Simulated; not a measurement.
## Si8C7 (charge +2): geometry relaxation (part 1 of 2)

Si8C7 (defect cell, 15 atoms in the cell, total charge +2), computed with DFT PBE, scalar-relativistic, plane waves, PAW, no spin polarisation.

The structure derives from a Materials Project entry. It belongs to a series of runs on one base structure; here: C vacancy (site b), charge +2, atoms relaxed at the host's cell. Figures and captions count atoms from 1; the log counts them from 0 in places.

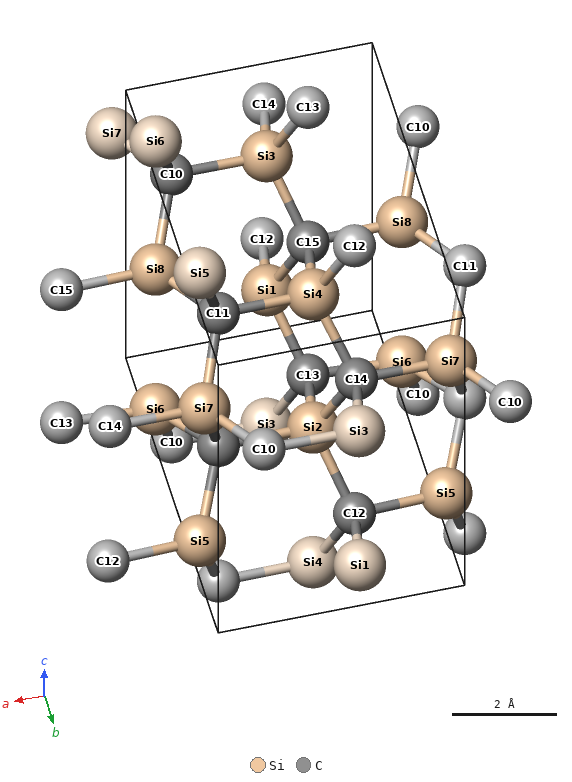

*The input geometry (ball-and-stick view of the cell of the calculation, seen at an oblique angle; neighbours outside the cell are drawn fainter; atoms are numbered from 1 in the order of the input).*

Near neighbours in the crystal (not all of them lie inside the picture): Si has 3 C at 1.85 to 1.92 Å; Si has 4 C at 1.86 to 1.95 Å; C has 4 Si at 1.85 to 1.95 Å.

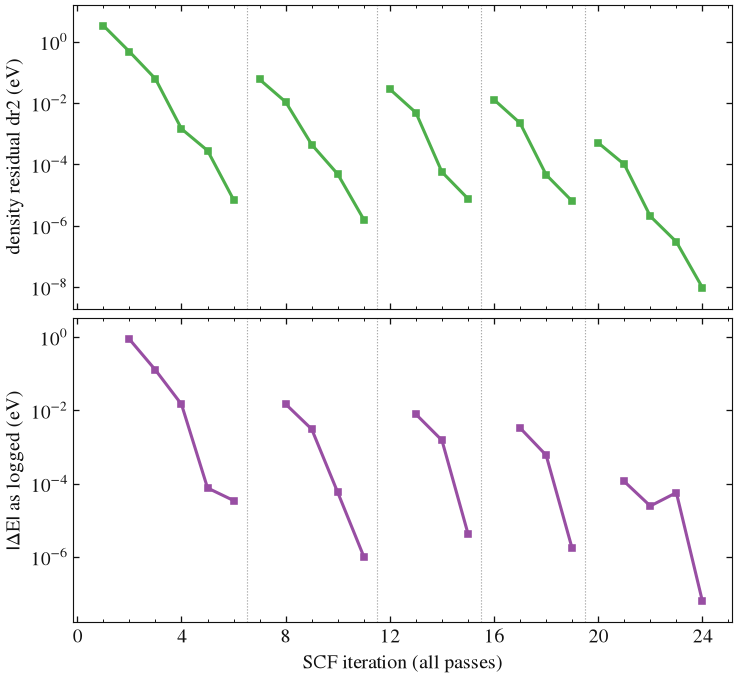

*Convergence of the self-consistent field: density residual dr2 and size of the energy change against the SCF iteration. The dotted lines part the SCF passes of the relaxation: geometry steps, rejected trials and re-solves on a re-selected basis.*

The 5 passes take 4 to 6 iterations each, 24 in all.

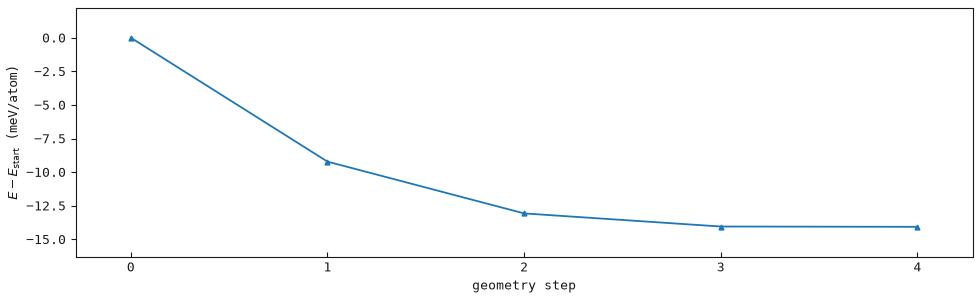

*Progress of the relaxation, step by step (the first geometry is step 0 here and step 1 in the log).*

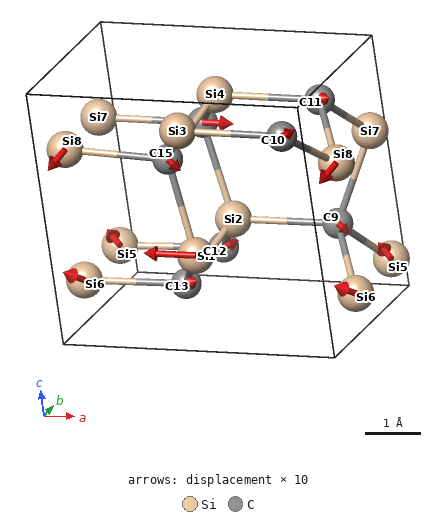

*The starting structure with the displacements as red arrows, magnified 10 times (ball-and-stick view of the cell of the calculation, seen slightly off an axis).*

The energy falls by 14.1 meV per atom in 4 geometry steps. Largest force component: 1 eV/Å at the start, 0.011 eV/Å at the end. The atom that moves furthest is Si1 (0.098 Å). By element the largest moves are Si 0.098 Å, C 0.059 Å. The cell stays as it was. Among the contacts that change: Si7–C14 1.941 → 2.003 Å, Si5–C12 1.923 → 1.980 Å, Si1–C12 1.848 → 1.796 Å, Si2–C9 1.953 → 1.973 Å. Among the angles that change: Si6–C10–Si8 103.6° → 108.0°, Si1–C13–Si6 109.0° → 104.8°, C12–Si1–C13 112.4° → 115.3°. (Atoms are counted from 1 in the order of the input.)

The input and output of the run follow.

### Input
```yaml
crystal:
  lattice:
    - [0.0, 0.0, 5.0742922929]
    - [-3.0919365161, 5.3553911397, 0.0]
    - [-3.0919365161, -5.3553911397, 0.0]
  atoms:
    - { symbol: Si, position: [0.4872570901, 0.1666666667, 0.3333333333] }
    - { symbol: Si, position: [0.4899838965, 0.6676558565, 0.335311713] }
    - { symbol: Si, position: [0.4899838965, 0.164688287, 0.8323441435] }
    - { symbol: Si, position: [0.4899838965, 0.6676558565, 0.8323441435] }
    - { symbol: Si, position: [1.0062985286, 0.8187649106, 0.1593824553] }
    - { symbol: Si, position: [1.0062985286, 0.3406175447, 0.1593824553] }
    - { symbol: Si, position: [0.9933887022, 0.8333333333, 0.6666666667] }
    - { symbol: Si, position: [1.0062985286, 0.3406175447, 0.6812350894] }
    - { symbol: C, position: [0.8748372872, 0.6686933603, 0.3373867207] }
    - { symbol: C, position: [0.8748372872, 0.1626132793, 0.8313066397] }
    - { symbol: C, position: [0.8748372872, 0.6686933603, 0.8313066397] }
    - { symbol: C, position: [0.3848631082, 0.8355574334, 0.1677787167] }
    - { symbol: C, position: [0.3848631082, 0.3322212833, 0.1677787167] }
    - { symbol: C, position: [0.3759874532, 0.8333333333, 0.6666666667] }
    - { symbol: C, position: [0.3848631082, 0.3322212833, 0.6644425666] }
  host:
    lattice:
      - [3.0919365161, 0.0, 0.0]
      - [-1.545968258, 2.6776955698, 0.0]
      - [0.0, 0.0, 5.0742922929]
    atoms:
      - { symbol: Si, position: [0.3333333333, 0.6666666667, 0.4995817072] }
      - { symbol: Si, position: [0.6666666667, 0.3333333333, 0.9995817072] }
      - { symbol: C, position: [0.3333333333, 0.6666666667, 0.8754182928] }
      - { symbol: C, position: [0.6666666667, 0.3333333333, 0.3754182928] }
total_charge: 2
basis:
  ecutwfc: 420
  xc_grid: 2
kpoints:
  mp_grid: { grid: [1, 1, 1], shift: [0.0, 0.0, 0.0] }
hamiltonian:
  xc: pbe
scf:
  occupations: { method: gaussian, width: 0.01 }
output:
  forces: true
  stress: false
  eigenvalues: true
  charged_corrections:
    defect_position: [0.87541829, 0.16666667, 0.33333333]
    epsilon: [[10.2148, 0.0, 0.0], [0.0, 10.2148, 0.0], [0.0, 0.0, 11.3838]]
relax:
  adjacent_minimum: "off"
  f_tol: 0.025
  max_steps: 45
```

Command:
```bash
dft run input.yaml --threads 4 --pin off --max-ram 8192MiB --backend cpu --events-out ev --progress --plain --runs-dir out
```

### The program's output
```
Engine: dft, aarch64-unknown-linux-gnu
Pseudopotentials: kind: paw
Pseudopotential: Si, paw, valence charge 4, recommended cutoff 420 eV (normal), Si.paw
Pseudopotential: C, paw, valence charge 4, recommended cutoff 420 eV (normal), C.paw
Functional definition: PBE
  parameter kappa = 0.804
  parameter beta = 0.06672455060314922
  exchange = pbe_x(kappa = kappa, mu = beta*pi^2/3)
  correlation = pbe_c(beta = beta)
Crystal: 15 atoms, lattice volume = 168.046 Å³
Basis set: ecut = 420 eV, 3299 PW (Γ), exchange–correlation on 72×90×90 points (8 copies of the dense FFT grid, shifted against one another)
Bands: 44, of which v1, the nominal top of the filled ones, is band 29 counted from 1 (28 counted from 0)
Symmetry: 6 space group operations
Space group: P3m1 (ITA 156), of the structure as read, at distance tolerance 5.5e-5 Å
k-points: 1
Non-local potential: Si, projectors of the file, l = 0: 2, l = 1: 2, l = 2: 2
Non-local potential: C, projectors of the file, l = 0: 2, l = 1: 2, l = 2: 1
PAW form: soft (Blöchl's): semilocal exchange-correlation on the pseudo side does not see the compensation charge
PAW one-centre angular grid: Si, 110 points (default); XC on 64 Gauss nodes
PAW one-centre angular grid: C, 110 points (default); XC on 64 Gauss nodes
Initial density: superposition of atomic densities (neutral atoms scaled as one to the charged cell's electrons: chi_scale 0, normalization atom), corrected by the library's trained network
Initial wavefunctions: pseudopotential atomic-orbital guess
Functional: x = pbe(κ = 0.804, μ = 0.2195149727645171), c = pbe(β = 0.06672455060314922)
SCF iter   1: F=—  HF=-6861.922749 eV  |F-HF|=—  |Δ(HF+E_count)|=         —  Δρ=3.66e-2  dr2=3.36e0  ethr=1.77e-3  ⟨swp⟩=6.0  Hψ=210  notcnv=0  defer=3
preconditioner: auto → Resta (q_TF=auto, 2.285 Å⁻¹)  ε∞=4.8  [insulator: Δε(μ)=2.720 eV  Ē_g=11.152 eV  σ=0.010 eV  W_gap=1.00  n_scr=26 (ndim 8)  ℏωp=21.8 eV  f_vac=0.000  D(μ)=0.00/eV (n_scr^D=0)  ε∞_Penn≈4.8]
SCF iter   2: F=—  HF=-6861.040354 eV  |F-HF|=—  |Δ(HF+E_count)|=   8.82e-1  Δρ=1.54e-2  dr2=4.76e-1  ethr=1.77e-3  ⟨swp⟩=2.0  Hψ=81  notcnv=0  defer=11
SCF iter   3: F=—  HF=-6860.913061 eV  |F-HF|=—  |Δ(HF+E_count)|=   1.27e-1  Δρ=5.57e-3  dr2=6.17e-2  ethr=8.21e-4  ⟨swp⟩=2.0  Hψ=50  notcnv=0  defer=11
SCF iter   4: F=—  HF=-6860.898409 eV  |F-HF|=—  |Δ(HF+E_count)|=   1.47e-2  Δρ=8.64e-4  dr2=1.45e-3  ethr=1.06e-4  ⟨swp⟩=3.0  Hψ=76  notcnv=0  defer=11
SCF iter   5: F=—  HF=-6860.898485 eV  |F-HF|=—  |Δ(HF+E_count)|=   7.64e-5  Δρ=3.82e-4  dr2=2.84e-4  ethr=2.51e-6  ⟨swp⟩=2.0  Hψ=63  notcnv=0  defer=11
SCF iter   6: F=-6860.898449 eV  HF=-6860.898450 eV  |F-HF|=1.43e-6  |Δ(HF+E_count)|=   3.47e-5  Δρ=5.86e-5  dr2=7.11e-6  ethr=2.69e-8  ⟨swp⟩=11.0  Hψ=286  notcnv=0
SCF 1 converged in 6 iterations: F = -6860.898449 eV  dr2 = 7.11e-6
  greatest PAW one-centre occupation: 0.635 electrons in one spin orbital (limit 2), on the C atom at site 10 (counted from 0), in its partial waves of l = 0
relax step   1: F+E_penalty+E_count = -6860.89844887 eV  Δ(F+E_penalty+E_count) = +0.000e0 eV  max|allowed force component| = 1.005e0 eV/Å  Δτ_max = 0.0000 Å  (6 SCF iters, dr2 threshold 1.56e-5 eV, accepted)
Initial density: handed on by an earlier stage of this run
Initial wavefunctions: those handed on with the density
iter 1 solved again at ethr=1.01e-4 eV; its pass at ethr=3.10e-3 eV (dr2=5.86e-2 eV) is discarded
SCF iter   1: F=—  HF=-6861.054826 eV  |F-HF|=—  |Δ(HF+E_count)|=         —  Δρ=5.26e-3  dr2=5.89e-2  ethr=1.01e-4  ⟨swp⟩=1.0  Hψ=153  notcnv=0  defer=9
preconditioner: auto → Resta (q_TF=auto, 2.285 Å⁻¹)  ε∞=5.0  [insulator: Δε(μ)=2.257 eV  Ē_g=10.884 eV  σ=0.010 eV  W_gap=1.00  n_scr=26 (ndim 8)  ℏωp=21.8 eV  f_vac=0.000  D(μ)=0.00/eV (n_scr^D=0)  ε∞_Penn≈5.0]
SCF iter   2: F=—  HF=-6861.039880 eV  |F-HF|=—  |Δ(HF+E_count)|=   1.49e-2  Δρ=2.40e-3  dr2=1.09e-2  ethr=1.01e-4  ⟨swp⟩=3.0  Hψ=64  notcnv=0  defer=9
SCF iter   3: F=—  HF=-6861.036800 eV  |F-HF|=—  |Δ(HF+E_count)|=   3.08e-3  Δρ=4.72e-4  dr2=4.45e-4  ethr=1.88e-5  ⟨swp⟩=3.0  Hψ=69  notcnv=0  defer=9
SCF iter   4: F=—  HF=-6861.036743 eV  |F-HF|=—  |Δ(HF+E_count)|=   5.75e-5  Δρ=1.47e-4  dr2=4.83e-5  ethr=1.09e-7  ⟨swp⟩=11.0  Hψ=278  notcnv=0
SCF iter   5: F=-6861.036742 eV  HF=-6861.036742 eV  |F-HF|=4.57e-7  |Δ(HF+E_count)|=   1.02e-6  Δρ=2.95e-5  dr2=1.61e-6  ethr=8.32e-8  ⟨swp⟩=7.0  Hψ=184  notcnv=0
SCF 2 converged in 5 iterations: F = -6861.036742 eV  dr2 = 1.61e-6
  greatest PAW one-centre occupation: 0.634 electrons in one spin orbital (limit 2), on the C atom at site 10 (counted from 0), in its partial waves of l = 0
relax step   2: F+E_penalty+E_count = -6861.03674213 eV  Δ(F+E_penalty+E_count) = -1.383e-1 eV  max|allowed force component| = 6.840e-1 eV/Å  Δτ_max = 0.0509 Å  (5 SCF iters, dr2 threshold 6.31e-5 eV, accepted)
SCF iter   1: F=—  HF=-6861.103965 eV  |F-HF|=—  |Δ(HF+E_count)|=         —  Δρ=3.87e-3  dr2=2.84e-2  ethr=2.71e-4  ⟨swp⟩=3.0  Hψ=98  notcnv=0  defer=9
preconditioner: auto → Resta (q_TF=auto, 2.285 Å⁻¹)  ε∞=5.0  [insulator: Δε(μ)=2.443 eV  Ē_g=10.898 eV  σ=0.010 eV  W_gap=1.00  n_scr=26 (ndim 8)  ℏωp=21.8 eV  f_vac=0.000  D(μ)=0.00/eV (n_scr^D=0)  ε∞_Penn≈5.0]
SCF iter   2: F=—  HF=-6861.096074 eV  |F-HF|=—  |Δ(HF+E_count)|=   7.89e-3  Δρ=1.75e-3  dr2=4.89e-3  ethr=4.89e-5  ⟨swp⟩=3.0  Hψ=77  notcnv=0  defer=9
SCF iter   3: F=—  HF=-6861.094545 eV  |F-HF|=—  |Δ(HF+E_count)|=   1.53e-3  Δρ=2.16e-4  dr2=5.68e-5  ethr=8.43e-6  ⟨swp⟩=3.0  Hψ=67  notcnv=0  defer=9
SCF iter   4: F=-6861.094547 eV  HF=-6861.094550 eV  |F-HF|=2.76e-6  |Δ(HF+E_count)|=   4.31e-6  Δρ=6.61e-5  dr2=7.69e-6  ethr=5.04e-8  ⟨swp⟩=13.0  Hψ=237  notcnv=0
SCF 3 converged in 4 iterations: F = -6861.094547 eV  dr2 = 7.69e-6
relax step   3: F+E_penalty+E_count = -6861.09454677 eV  Δ(F+E_penalty+E_count) = -5.780e-2 eV  max|allowed force component| = 2.960e-1 eV/Å  Δτ_max = 0.0405 Å  (4 SCF iters, dr2 threshold 2.92e-5 eV, accepted)
SCF iter   1: F=—  HF=-6861.113114 eV  |F-HF|=—  |Δ(HF+E_count)|=         —  Δρ=2.81e-3  dr2=1.29e-2  ethr=3.28e-4  ⟨swp⟩=3.0  Hψ=98  notcnv=0  defer=9
preconditioner: auto → Resta (q_TF=auto, 2.285 Å⁻¹)  ε∞=5.0  [insulator: Δε(μ)=2.550 eV  Ē_g=10.913 eV  σ=0.010 eV  W_gap=1.00  n_scr=26 (ndim 8)  ℏωp=21.8 eV  f_vac=0.000  D(μ)=0.00/eV (n_scr^D=0)  ε∞_Penn≈5.0]
SCF iter   2: F=—  HF=-6861.109785 eV  |F-HF|=—  |Δ(HF+E_count)|=   3.33e-3  Δρ=1.29e-3  dr2=2.23e-3  ethr=2.22e-5  ⟨swp⟩=3.0  Hψ=71  notcnv=0  defer=9
SCF iter   3: F=—  HF=-6861.109184 eV  |F-HF|=—  |Δ(HF+E_count)|=   6.01e-4  Δρ=1.91e-4  dr2=4.63e-5  ethr=3.85e-6  ⟨swp⟩=2.0  Hψ=66  notcnv=0  defer=9
SCF iter   4: F=-6861.109185 eV  HF=-6861.109185 eV  |F-HF|=1.28e-7  |Δ(HF+E_count)|=   1.70e-6  Δρ=6.42e-5  dr2=6.38e-6  ethr=2.83e-8  ⟨swp⟩=11.0  Hψ=229  notcnv=0
SCF 4 converged in 4 iterations: F = -6861.109185 eV  dr2 = 6.38e-6
relax step   4: F+E_penalty+E_count = -6861.10918523 eV  Δ(F+E_penalty+E_count) = -1.464e-2 eV  max|allowed force component| = 3.695e-2 eV/Å  Δτ_max = 0.0343 Å  (4 SCF iters, dr2 threshold 1.64e-5 eV, accepted)
```

The PBE relaxation behind this (15 atoms in its input) needed 2 s of wall time on 4 threads of Arm Neoverse V1, with a peak memory of 0.32 GiB. The machine was shared, and the program was a development build.
